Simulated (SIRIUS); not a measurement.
**A series of single points on ScF3**

System: ScF3 (Pm-3m, 4 atoms in the cell).
Method: Kohn-Sham DFT of a periodic cell, PBEsol, dojo-sr-pbesol-0.4.1-standard, no spin polarisation (SIRIUS 7.12.0).

The 7 runs differ only in the geometry, by an even scaling of the cell at fixed fractional positions. The structure derives from an entry of the Crystallography Open Database.

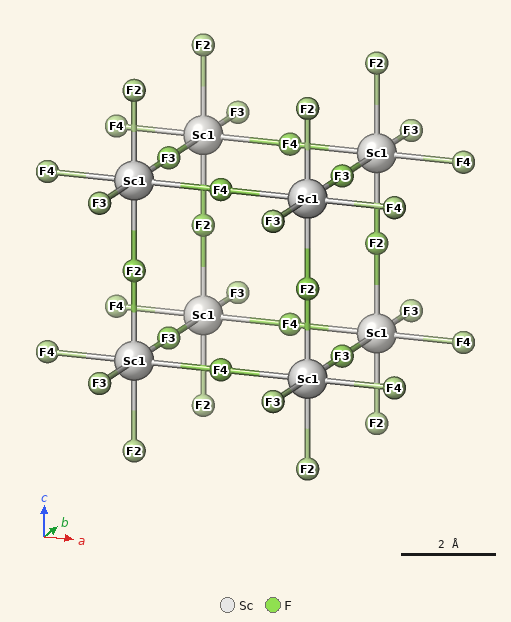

Figure 1. The structure of run 4 (ball-and-stick view of the cell of the calculation, seen slightly off an axis; neighbours outside the cell are drawn fainter; atoms are numbered from 1 in the order of the input). An atom can appear more than once, as a periodic image.

## Input of run 4
```
{
  "control": {
    "processing_unit": "cpu",
    "verbosity": 2,
    "num_bands_to_print": 25,
    "print_forces": true,
    "print_stress": true
  },
  "parameters": {
    "electronic_structure_method": "pseudopotential",
    "xc_functionals": ["XC_GGA_X_PBE_SOL", "XC_GGA_C_PBE_SOL"],
    "gk_cutoff": 9.2,
    "pw_cutoff": 18.4,
    "ngridk": [7, 7, 7],
    "shiftk": [0, 0, 0],
    "smearing": "fermi_dirac",
    "smearing_width": 0.0018374661,
    "num_bands": 25,
    "num_mag_dims": 0,
    "num_dft_iter": 100,
    "energy_tol": 1e-08,
    "density_tol": 1e-06
  },
  "iterative_solver": {
    "type": "davidson",
    "min_tolerance": 1e-10
  },
  "mixer": {
    "type": "anderson",
    "beta": 0.7,
    "max_history": 8
  },
  "settings": {
    "tol_ne": 1e-10,
    "pseudo_grid_cutoff": 6.5
  },
  "unit_cell": {
    "lattice_vectors": [
      [7.582431588755, 0.0, 0.0],
      [0.0, 7.582431588755, 0.0],
      [0.0, 0.0, 7.582431588755]
    ],
    "atom_coordinate_units": "lattice",
    "atom_types": ["Sc", "F"],
    "atom_files": {
      "Sc": "Sc.json",
      "F": "F.json"
    },
    "atoms": {
      "Sc": [
        [0.0, 0.0, 0.0]
      ],
      "F": [
        [0.0, 0.0, 0.5],
        [0.0, 0.5, 0.0],
        [0.5, 0.0, 0.0]
      ]
    }
  }
}
```

Command:
```bash
upf_to_json Sc.upf
upf_to_json F.upf
OMP_NUM_THREADS=1 sirius.scf --input=sirius.json --output=out.json --task=0
```

Run 5 has the same physical settings and fractional positions; its lattice vectors (Å) are:
```
   4.039023    0.000000    0.000000
   0.000000    4.039023    0.000000
   0.000000    0.000000    4.039023
```

## Results, with one run withheld

| run | volume per atom (Å³) | free energy per atom, from the lowest run given (meV) | pressure (GPa) | gap on the mesh (eV) |
| --- | --- | --- | --- | --- |
| 1 | 15.181 | 21.94 | 7.29 | 6.66 |
| 2 | 15.504 | 9.88 | 4.71 | 6.56 |
| 3 | 15.827 | 2.73 | 2.40 | 6.45 |
| 4 | 16.150 | 0.00 | 0.33 | 6.35 |
| 5 | 16.473 | ? | ? | ? |
| 6 | 16.796 | 6.01 | −3.20 | 6.14 |
| 7 | 17.119 | 13.98 | −4.70 | 6.04 |

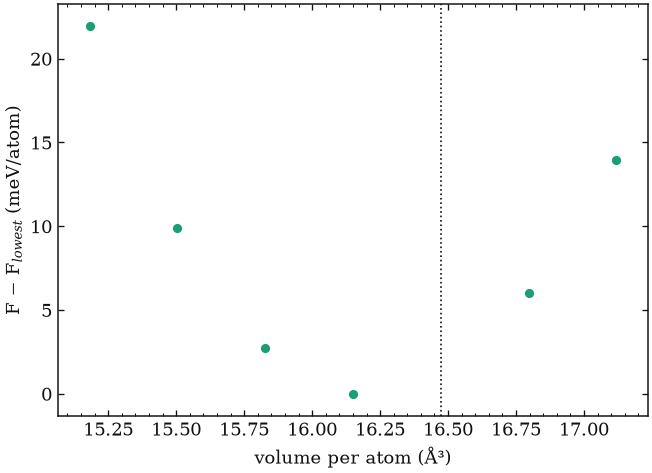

Figure 2. Free energy per atom of the runs given; the dotted line marks run 5.

Fit the runs given and predict run 5.

A cubic polynomial in V^(−2/3) (the Birch–Murnaghan form), fitted to the 6 runs given, misses them by under 0.01 meV per atom. With x = V^(−2/3) − 0.15702 Å⁻², it reads F = 0.28165 + 784.33 x + 4.5242e+05 x² + 6.0749e+05 x³ (meV per atom). At run 5 it gives 1.23 meV per atom, and the run itself gives 1.23. The slope of the fit gives a pressure −dF/dV of −1.52 GPa there, and the run prints −1.53 GPa. The fit has its minimum at 16.206 Å³ per atom, where V d²F/dV² gives 96.6 GPa: the bulk modulus at this level, since symmetry fixes the shape and the positions. The gap on the mesh goes, without turning, from 6.66 eV in run 1 to 6.04 eV in run 7; run 5 has 6.24 eV. These are gaps of this functional on this mesh, which can miss the band edges; they aren't the measured gap.

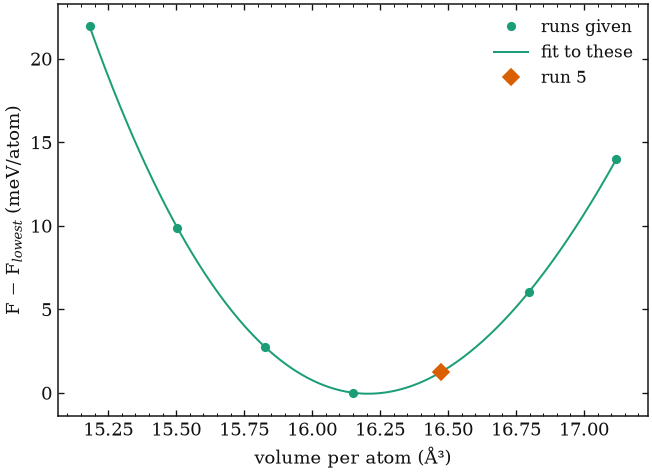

Figure 3. The fit and the withheld run.

## Some lines of the output (run 5)
```
[...]
[find] band gap (eV)                  :       6.24159516
[find] Efermi                         :       0.05188664
[find] Total energy                   :    -122.33177904 (Ha),    -244.66355807 (Ry)
[find] Free energy (E-TS)             :    -122.33177904 (Ha),    -244.66355807 (Ry)
[find] band gap (eV)                  :       6.24158538
[find] Efermi                         :       0.05188828
[find] band gap (eV)                  :       6.24154947
[find] Efermi                         :       0.05187078
[find] band gap (eV)                  :       6.24149365
[find] Efermi                         :       0.05187209
[find] band gap (eV)                  :       6.24148414
[find] Efermi                         :       0.05187216
[find] band gap (eV)                  :       6.24149251
[find] Efermi                         :       0.05187201
```

Timing: 7 timed runs behind this (PBEsol single point; inputs of 4 atoms) took 35 to 45 s of wall time each (median 39 s), on one thread of Intel Xeon 6975P-C (Granite Rapids). The hosts were shared with other jobs.
